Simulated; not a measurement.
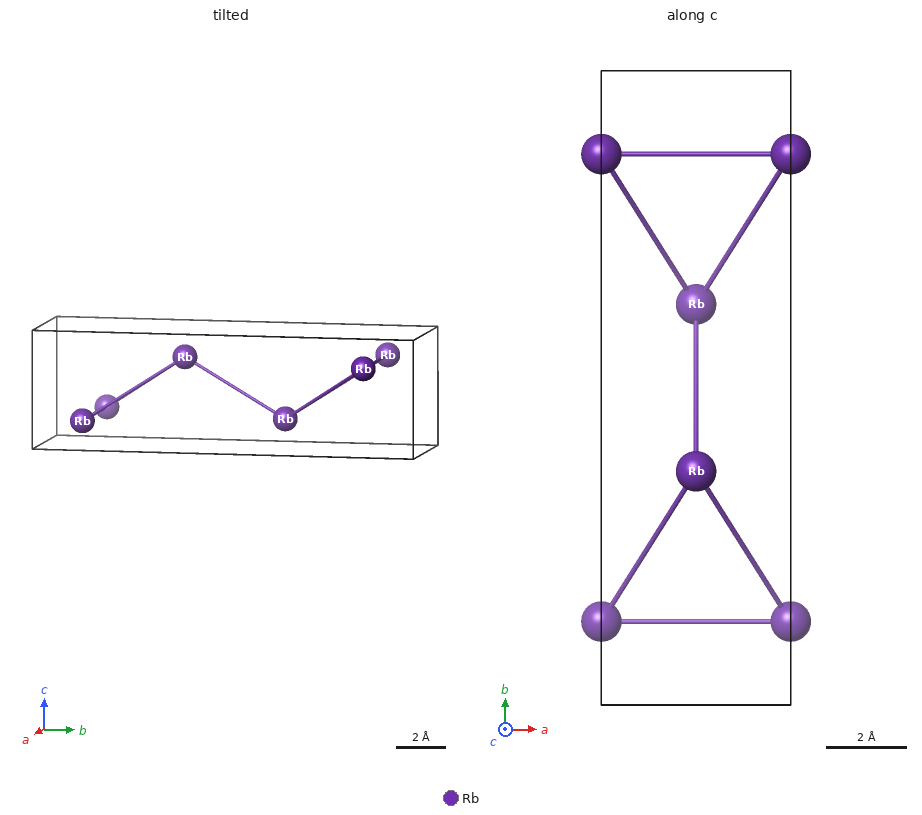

The figure gives a ball-and-stick picture of the atoms, viewed slightly off an axis and along the c axis. Lines trace the edges of the conventional unit cell.

Rb, space group Cmcm (No. 63), a = 4.783 Å, b = 16.024 Å, c = 4.918 Å, α = 90.00°, β = 90.00°, γ = 90.00°. Its origin is a structure as deposited in the Crystallography Open Database. Earlier steps of the study may have refined or changed the cell and positions. An electronic-structure calculation with the program was run on it.

This one geometry was computed with an electronic-structure code (DFT, plane waves, PAW) at four levels of theory: LDA, PBE, PBE with spin-orbit coupling and r2SCAN.

How does the band gap change with the level of theory?

Answer. All levels give a metal.

Collect the results in a table.

Answer.
| level | cutoff (eV) | k-mesh of the run's cell | gap (eV) | pressure (GPa) |
| --- | --- | --- | --- | --- |
| LDA | 420 | 8×10×4 | metal | -0.4 |
| PBE | 420 | 8×10×4 | metal | 0.0 |
| PBE with spin-orbit coupling | 420 | 8×10×4 | metal | 0.0 |
| r2SCAN | 500 | 8×10×4 | metal | 0.1 |

Gaps are taken on the k-mesh, the band path or extra points of each run.

Wall time of the runs with 4 atoms in the input: PBE single point, 3.1 min; LDA single point, 3.2 min; r2SCAN single point, 6.6 min; PBE single point with spin-orbit coupling, 11 min. They ran on one thread of Arm Neoverse V1. This isn't a like-for-like benchmark. The hosts were shared, and the program was a development build.
